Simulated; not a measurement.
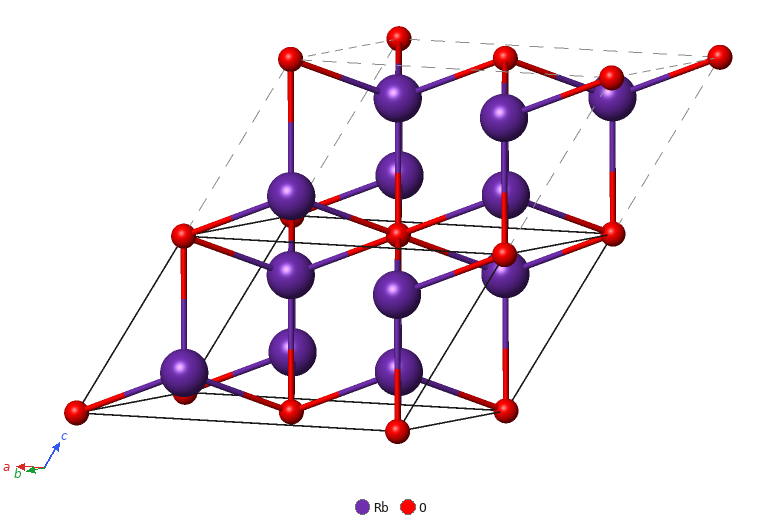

The image is a ball-and-stick drawing of a crystal, viewed from a general direction. Solid lines give the conventional unit cell, repeated here 1×1×2 times.

Rb2O, space group C2/m (No. 12), a = 7.78 Å, b = 4.77 Å, c = 4.69 Å, α = 90.00°, β = 123.58°, γ = 90.00°.

Run with DFT, HSE06, plane waves, PAW and these settings: plane waves to 420 eV, k-points about 0.43 Å⁻¹ apart, no spin polarisation.

**How large a gap does the method give, if there is one?**

A semiconductor at this level, with a gap of 2.89 eV, indirect; the smallest direct gap is 3.64 eV.

**Give the pressure and its sign.**

The computed pressure is 2.3 GPa (compressed: it would expand). The stress isn't hydrostatic: its largest component is 3.2 GPa in size.

The cell started as a structure listed in the Materials Project. The cell was then strained or its atoms displaced on purpose. The program was used for an electronic-structure calculation on it.

The HSE06 single point behind this (3 atoms in its input) took 45 s of wall time on 4 threads of Arm Neoverse N1, with a peak memory of 1.1 GiB. The host was shared, and the program was a development build.
